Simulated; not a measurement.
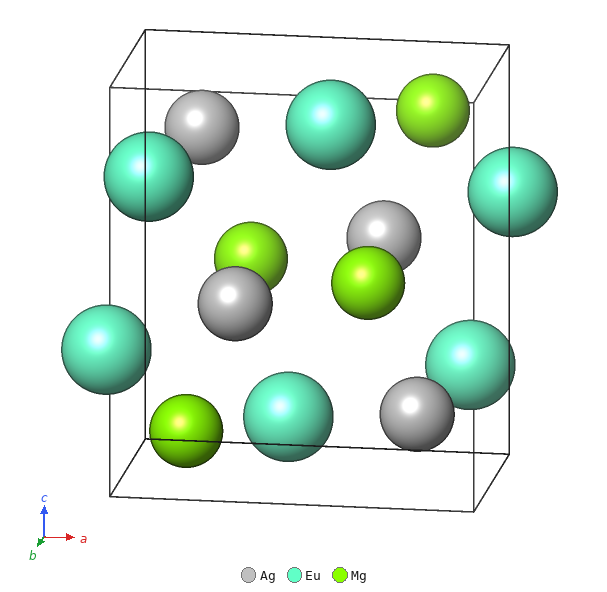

Spheres-only representation of a periodic structure, projected from a general direction. The edges of the conventional unit cell are marked.

### What composition does the cell have?

EuMgAg. The cell holds 4 Eu, 4 Mg, 4 Ag, counting shared atoms by their share.

### To which lattice type does it belong?

Primitive orthorhombic.

### Give the space group.

Pnma (No. 62), with Ag on 4c, Eu on 4c and Mg on 4c.

Its origin is a structure based on an entry of the Materials Project, with elements exchanged, so it need not be a known form of the compound. Earlier steps of the study, as a rule a relaxation of our own, may have changed the cell and positions, so they can lie some per cent off the listed ones. The program was used for an electronic-structure calculation on it.

The PBEsol single point behind this (12 atoms in its input) needed 29 s of wall time on 8 threads of Arm Neoverse V2, with a peak memory of 2.3 GiB. The host was shared with other jobs. The program was a development build.
